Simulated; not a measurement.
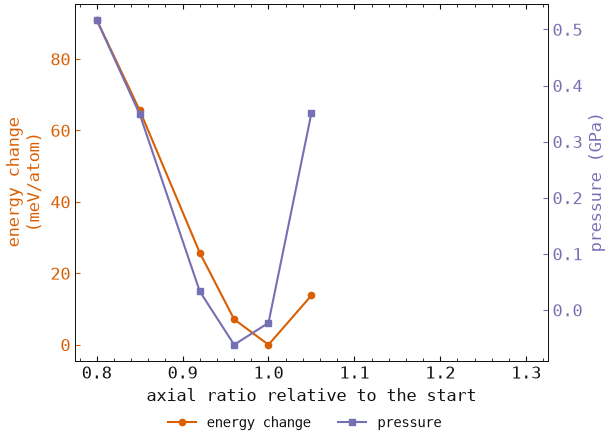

The plot gives the computed energy change and pressure against relative axial ratio for Al₃Cu, space group P4/mmm (No. 123).

Structure:
```yaml
crystal:
  lattice:
    - [2.77378, 0.00000, 0.00000]
    - [0.00000, 2.77378, 0.00000]
    - [0.00000, 0.00000, 7.59186]
  atoms:
    - { symbol: Al, position: [0.00000, 0.00000, 0.50000] }
    - { symbol: Al, position: [0.50000, 0.50000, 0.22264] }
    - { symbol: Al, position: [0.50000, 0.50000, 0.77736] }
    - { symbol: Cu, position: [0.00000, 0.00000, 0.00000] }
```

Computed with an electronic-structure code: deformation of a crystal at fixed volume, lengths along the axis scaled against those across it, fractional coordinates fixed, by plane-wave density functional theory with PAW datasets, free energies less that of the undisturbed cell, pressure positive in compression; scalar-relativistic. Level: r2SCAN, no spin polarisation.

wave cutoff 500 eV; k mesh 18×18×8; occupations Gaussian; smearing width 0.15 eV; k shift (0, 0, 0) (mesh steps); start relaxed; path tetragonal; axis direction (0, 0, 1) (Cartesian unit vector).

The points at relative axial ratio 1.10, 1.20 and 1.30 are left out of the plot. What values does the calculation give there?

| axial ratio relative to the start | energy change (meV/atom) | pressure (GPa) |
| --- | --- | --- |
| 1.10 | 47 | 1.094 |
| 1.20 | 143 | 3.239 |
| 1.30 | 266 | 6.381 |

Note: the atomic fractions, and in a volume scan the shape, are frozen while scaling, which makes layered, chain and framework solids too stiff.

Run times: 9 of the runs behind this (r2SCAN single point; inputs of 4 atoms) took 8.6 to 13 s of wall time each (median 10 s), on one thread of AMD EPYC 9R45 (Zen 5). Launch command: `dft run input.yaml --threads 1 --pin off --max-ram 2560MiB --backend cpu --events-out ev --progress --plain --runs-dir out`. The hosts were shared with other jobs. The program was a development build.
